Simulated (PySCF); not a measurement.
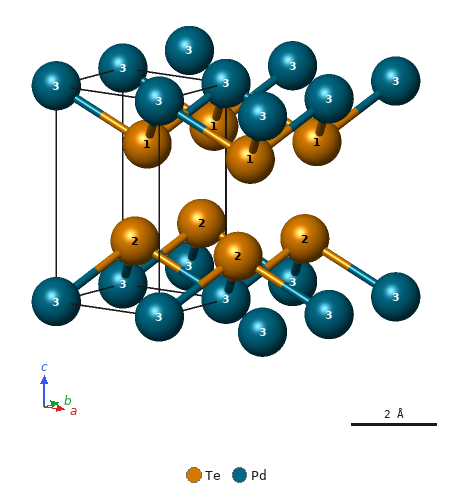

**Figure 1.** The structure (ball-and-stick view of the cell of the calculation, repeated 2 × 2 × 1, seen slightly off an axis; atoms are numbered from 1 in the order of the input). Near neighbours in the crystal (not all of them lie inside the picture): Te has 3 Pd at 2.66 Å; Pd has 6 Te at 2.66 Å.

## Density-of-states run of PdTe2 (part 1 of 2)

The run: density-of-states run of PdTe2 (3 atoms in the cell). Method and program: Kohn-Sham DFT of a periodic cell in Gaussian orbitals, PBEsol, DZVP-MOLOPT-SR/GTH-PBE, no spin polarisation (PySCF 2.14.0).

The structure derives from an entry of the Crystallography Open Database.

The input
```python
import json
import numpy as np
from pyscf.pbc import gto, scf, dft, df

cell = gto.Cell()
cell.a = '''
  4.0365000000    0.0000000000    0.0000000000
 -2.0182500000    3.4957115424    0.0000000000
  0.0000000000    0.0000000000    5.1262000000'''
cell.atom = '''
Te   2.0182500002    1.1652371807    3.8446500000
Te  -0.0000000002    2.3304743617    1.2815500000
Pd   0.0000000000    0.0000000000    0.0000000000'''
cell.unit = 'A'
cell.basis = {'Pd': 'DZVP-MOLOPT-SR-GTH-q18', 'Te': 'DZVP-MOLOPT-SR-GTH-q6'}
cell.pseudo = {'Pd': 'GTH-PBE-q18', 'Te': 'GTH-PBE-q6'}
cell.ke_cutoff = 102  # hartree
cell.exp_to_discard = 0.02
cell.precision = 1e-08
cell.space_group_symmetry = True
cell.symmorphic = False
cell.max_memory = 5880  # MB
cell.verbose = 4
cell.build()

res = {}
kpts = cell.make_kpts([8, 8, 5], space_group_symmetry=True, time_reversal_symmetry=True)
cell.space_group_symmetry = False  # the mesh holds the operations; no search on the supercells of the integral code
mf = dft.KRKS(cell, kpts, xc='pbesol')
mf = mf.multigrid_numint()
mf = mf.smearing(sigma=0.00183747, method='fermi')  # hartree
mf.conv_tol = 1e-07
mf.max_cycle = 60

mf.kernel()
res.update(converged=bool(mf.converged), e_tot=mf.e_tot, nelec=cell.nelectron, nao=cell.nao, mesh=list(map(int, cell.mesh)), a=cell.lattice_vectors().tolist(), coords=cell.atom_coords().tolist(),
           mo_energy=[np.real(x).tolist() for x in mf.mo_energy], mo_occ=[np.real(x).tolist() for x in mf.mo_occ])
res.update(e_free=mf.e_free, e_zero=mf.e_zero)
res.update(kpts=kpts.kpts_scaled_ibz.tolist(), weights=kpts.weights_ibz.tolist())
res['parts'] = {k: float(np.real(v)) for k, v in mf.scf_summary.items() if np.isscalar(v)}
json.dump(res, open('results.json', 'w'))
if not mf.converged:
    raise SystemExit('SCF not converged')

print('levels (eV)')
for i, kp in enumerate(res['kpts'][:40]):
    print('k %7.4f %7.4f %7.4f  ' % tuple(kp), ' '.join('%.3f' % (x * 27.211386) for x in res['mo_energy'][i][:20]))

mf = mf.to_khf()  # unfold to the whole mesh
kpts = mf.kpts
# Mulliken populations
dm, s = np.asarray(mf.make_rdm1()), np.asarray(mf.get_ovlp())
sites = cell.aoslice_by_atom()[:, 2:]
tot = np.einsum('kij,kji->i', dm, s).real / len(kpts)
res['mulliken'] = [cell.atom_charge(i) - tot[a0:a1].sum() for i, (a0, a1) in enumerate(sites)]
print('Mulliken charges', np.round(res['mulliken'], 5))

# density of states, Gaussians of 0.15 eV
e = np.asarray(mf.mo_energy).real.reshape(1, -1) * 27.211386
ef = mf.get_fermi()
ef = np.max(ef) * 27.211386
x = np.arange(-15, 10.01, 0.1) + round(ef, 1)
dos = np.exp(-((x[:, None, None] - e) / 0.15) ** 2 / 2).sum(-1).T / (0.15 * np.sqrt(2 * np.pi) * len(kpts)) * 2
res.update(dos_e=x.tolist(), dos=dos.tolist())
for a, b in zip(x[::5], dos.T[::5]):
    print('%8.2f' % a, ' '.join('%9.4f' % y for y in b))

# density on a uniform mesh
grids = dft.gen_grid.UniformGrids(cell)
grids.mesh = [23, 23, 27]
grids.build()
ni = dft.numint.KNumInt()
rho = [ni.get_rho(cell, x, grids, kpts) for x in [dm]]
np.save('rho.npy', np.reshape(rho, (-1, *grids.mesh)))
res['done'] = True
json.dump(res, open('results.json', 'w'))
```

Hardware: 4 threads of AMD EPYC 7571, 64 GiB of memory available, shared host.

Launch command:
```bash
OMP_NUM_THREADS=4 python -u run.py > log
```

The program's output
```
Discarded 0 diffused primitive functions, 0 contracted functions

PySCF version 2.14.0

[INPUT] verbose = 4
[INPUT] num. atoms = 3
[INPUT] num. electrons = 30
[INPUT] charge = 0
[INPUT] spin (= nelec alpha-beta = 2S) = 0
[INPUT] symmetry False subgroup None
[INPUT] Mole.unit = A
[INPUT] Symbol           X                Y                Z      unit          X                Y                Z       unit  Magmom
[INPUT]  1 Te     2.018250000200   1.165237180700   3.844650000000 AA    3.813939751281   2.201979141683   7.265335544809 Bohr   0.0
[INPUT]  2 Te    -0.000000000200   2.330474361700   1.281550000000 AA   -0.000000000378   4.403958283934   2.421778514936 Bohr   0.0
[INPUT]  3 Pd     0.000000000000   0.000000000000   0.000000000000 AA    0.000000000000   0.000000000000   0.000000000000 Bohr   0.0

nuclear repulsion = -86.076496368844
number of shells = 10
number of NR pGTOs = 186
number of NR cGTOs = 51
basis = {'Pd': 'DZVP-MOLOPT-SR-GTH-q18', 'Te': 'DZVP-MOLOPT-SR-GTH-q6'}
ecp = {}
lattice vectors  a1 [7.627879502, 0.000000000, 0.000000000]
                 a2 [-3.813939751, 6.605937426, 0.000000000]
                 a3 [0.000000000, 0.000000000, 9.687114060]
dimension = 3
low_dim_ft_type = None
Cell volume = 488.127
exp_to_discard = 0.02
rcut = 26.604768384331635 (nimgs = [5 5 3])
precision = 1e-08
pseudo = {'Pd': 'GTH-PBE-q18', 'Te': 'GTH-PBE-q6'}
ke_cutoff = 102
    = [37 37 47] mesh (64343 PWs)
[Cell] Point group symbol:  -3m
time reversal: False
k-points in IBZ                         weights
  0:  0.000000,  0.000000,  0.000000    1/320
  1:  0.000000,  0.000000,  0.600000    2/320
  2:  0.000000,  0.000000,  0.800000    2/320
  3:  0.500000,  0.500000,  0.000000    3/320
  4:  0.500000,  0.500000,  0.600000    6/320
  5:  0.500000,  0.500000,  0.800000    6/320
  6:  0.625000,  0.375000,  0.000000    6/320
  7:  0.625000,  0.375000,  0.200000    6/320
  8:  0.625000,  0.375000,  0.400000    6/320
  9:  0.625000,  0.375000,  0.600000    6/320
 10:  0.625000,  0.375000,  0.800000    6/320
 11:  0.750000,  0.250000,  0.000000    6/320
 12:  0.750000,  0.250000,  0.200000    6/320
 13:  0.750000,  0.250000,  0.400000    6/320
 14:  0.750000,  0.250000,  0.600000    6/320
 15:  0.750000,  0.250000,  0.800000    6/320
 16:  0.750000,  0.625000,  0.000000    6/320
 17:  0.750000,  0.625000,  0.600000    12/320
 18:  0.750000,  0.625000,  0.800000    12/320
 19:  0.750000,  0.750000,  0.000000    6/320
 20:  0.750000,  0.750000,  0.600000    12/320
 21:  0.750000,  0.750000,  0.800000    12/320
 22:  0.875000,  0.125000,  0.000000    6/320
 23:  0.875000,  0.125000,  0.200000    6/320
 24:  0.875000,  0.125000,  0.400000    6/320
 25:  0.875000,  0.125000,  0.600000    6/320
 26:  0.875000,  0.125000,  0.800000    6/320
 27:  0.875000,  0.625000,  0.000000    12/320
 28:  0.875000,  0.625000,  0.200000    12/320
 29:  0.875000,  0.625000,  0.400000    12/320
 30:  0.875000,  0.625000,  0.600000    12/320
 31:  0.875000,  0.625000,  0.800000    12/320
 32:  0.875000,  0.750000,  0.000000    12/320
 33:  0.875000,  0.750000,  0.200000    12/320
 34:  0.875000,  0.750000,  0.400000    12/320
 35:  0.875000,  0.750000,  0.600000    12/320
 36:  0.875000,  0.750000,  0.800000    12/320
 37:  0.875000,  0.875000,  0.000000    6/320
 38:  0.875000,  0.875000,  0.600000    12/320
 39:  0.875000,  0.875000,  0.800000    12/320

******** <class 'pyscf.pbc.scf.smearing.SmearingKsymAdaptedKRKS'> ********
method = SmearingKsymAdaptedKRKS
initial guess = minao
damping factor = 0
level_shift factor = 0
DIIS = <class 'pyscf.scf.diis.CDIIS'>
diis_start_cycle = 1
diis_space = 8
diis_damp = 0
SCF conv_tol = 1e-07
SCF conv_tol_grad = None
SCF max_cycles = 60
direct_scf = True
direct_scf_tol = 1e-13

******** PBC SCF flags ********
N kpts (BZ) = 320
N kpts (IBZ) = 40
Exchange divergence treatment (exxdiv) = ewald
    madelung (= occupied orbital energy shift) = 0.052689609905092194
    Total energy shift due to Ewald probe charge = -1/2 * Nelec*madelung = -0.790344148576
DF object = <pyscf.pbc.df.fft.FFTDF object>
XC functionals = pbesol
small_rho_cutoff = 0
Uniform grid, mesh = [37 37 47]
Set gradient conv threshold to 0.000316228
nelec by numeric integration = 30.000000000001144
init E= -143.616401111432
    sigma = 0.00183747  Optimized mu = 0.465704241464  entropy = 0.0332871961698
nelec by numeric integration = 30.000000000012847
    Total E(T) = -142.354320788468  Free energy = -142.354381952692  E0 = -142.35435137058
cycle= 1 E= -142.354320788468  delta_E= 1.26  |g|= 10.5  |ddm|= 25.7
    sigma = 0.00183747  Optimized mu = 0.3827835229  entropy = 0.117193133867
nelec by numeric integration = 29.99999999999057
    Total E(T) = -139.471792352501  Free energy = -139.472007691368  E0 = -139.471900021935
cycle= 2 E= -139.471792352501  delta_E= 2.88  |g|= 19.8  |ddm|= 54.1
    sigma = 0.00183747  Optimized mu = 0.395912511522  entropy = 0.28954257668
nelec by numeric integration = 30.000000000009102
    Total E(T) = -143.36911142568  Free energy = -143.369643451478  E0 = -143.369377438579
cycle= 3 E= -143.36911142568  delta_E= -3.9  |g|= 2.41  |ddm|= 47.5
    sigma = 0.00183747  Optimized mu = 0.394773728128  entropy = 0.320702226188
nelec by numeric integration = 30.0000000000294
    Total E(T) = -143.368265966299  Free energy = -143.368855247018  E0 = -143.368560606659
cycle= 4 E= -143.368265966299  delta_E= 0.000845  |g|= 2.24  |ddm|= 9.76
    sigma = 0.00183747  Optimized mu = 0.395717381229  entropy = 0.299532388398
nelec by numeric integration = 30.000000000019142
    Total E(T) = -143.43610730584  Free energy = -143.436657687618  E0 = -143.436382496729
cycle= 5 E= -143.43610730584  delta_E= -0.0678  |g|= 0.151  |ddm|= 5.62
    sigma = 0.00183747  Optimized mu = 0.394219778987  entropy = 0.299715484901
nelec by numeric integration = 30.000000000019636
    Total E(T) = -143.436322656663  Free energy = -143.436873374875  E0 = -143.436598015769
cycle= 6 E= -143.436322656663  delta_E= -0.000215  |g|= 0.0326  |ddm|= 0.267
    sigma = 0.00183747  Optimized mu = 0.39428196097  entropy = 0.300375938809
nelec by numeric integration = 30.000000000019725
    Total E(T) = -143.43633124701  Free energy = -143.436883178786  E0 = -143.436607212898
cycle= 7 E= -143.43633124701  delta_E= -8.59e-06  |g|= 0.00736  |ddm|= 0.0944
    sigma = 0.00183747  Optimized mu = 0.394275585482  entropy = 0.300253944084
nelec by numeric integration = 30.000000000019735
    Total E(T) = -143.436332142351  Free energy = -143.436883849966  E0 = -143.436607996158
cycle= 8 E= -143.436332142351  delta_E= -8.95e-07  |g|= 0.000532  |ddm|= 0.0207
    sigma = 0.00183747  Optimized mu = 0.394274401861  entropy = 0.300261248165
nelec by numeric integration = 30.00000000001972
    Total E(T) = -143.436332131693  Free energy = -143.436883852729  E0 = -143.436607992211
cycle= 9 E= -143.436332131693  delta_E= 1.07e-08  |g|= 6.46e-05  |ddm|= 0.00111
    sigma = 0.00183747  Optimized mu = 0.394272963699  entropy = 0.300263823155
```

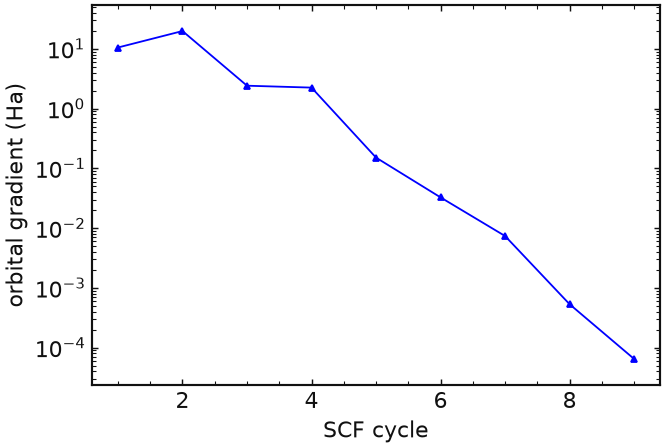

**Figure 2.** Convergence of the self-consistent field: orbital gradient against the SCF cycle. The residual falls almost steadily, with no more than small rises.

```
nelec by numeric integration = 30.000000000019742
    Total E(T) = -143.4363321262  Free energy = -143.436883851968  E0 = -143.436607989084
Extra cycle  E= -143.4363321262  delta_E= 5.49e-09  |g|= 0.00029  |ddm|= 0.000691
converged SCF energy = -143.4363321262
levels (eV)
k  0.0000  0.0000  0.0000   -79.155 -40.773 -40.773 -40.614 -3.029 0.434 4.374 5.179 5.179 7.035 7.035 8.346 10.493 10.493 11.567 11.567 12.569 14.503 17.151 17.593
k  0.0000  0.0000  0.6000   -79.155 -40.774 -40.773 -40.614 -2.374 -1.118 5.248 5.248 6.249 7.001 7.001 8.637 9.920 9.920 10.195 12.530 12.530 15.539 16.291 16.291
k  0.0000  0.0000  0.8000   -79.155 -40.773 -40.773 -40.614 -2.857 -0.152 5.097 5.205 5.205 7.021 7.021 8.399 10.223 10.223 11.675 11.964 11.964 14.822 16.997 16.997
k  0.5000  0.5000  0.0000   -79.155 -40.778 -40.775 -40.613 -1.263 -0.713 4.633 5.879 6.147 7.139 7.225 7.342 7.409 7.682 8.207 10.836 13.142 14.655 17.170 17.180
k  0.5000  0.5000  0.6000   -79.154 -40.778 -40.775 -40.613 -1.026 -0.734 4.030 5.200 5.655 6.732 7.203 7.342 7.663 8.246 10.083 11.296 12.085 15.740 16.714 18.878
k  0.5000  0.5000  0.8000   -79.155 -40.778 -40.775 -40.613 -1.187 -0.708 4.376 5.742 5.781 6.953 7.207 7.337 7.604 7.713 8.946 11.638 12.348 14.860 16.291 18.400
k  0.6250  0.3750  0.0000   -79.155 -40.778 -40.774 -40.613 -1.777 -0.324 5.034 5.772 5.816 6.456 6.907 7.529 7.980 8.039 8.853 11.258 13.023 14.807 17.415 17.522
k  0.6250  0.3750  0.2000   -79.155 -40.778 -40.774 -40.613 -1.601 -0.531 4.825 5.794 5.863 6.606 6.833 7.482 8.024 8.187 8.386 12.463 12.541 15.273 16.366 18.147
```
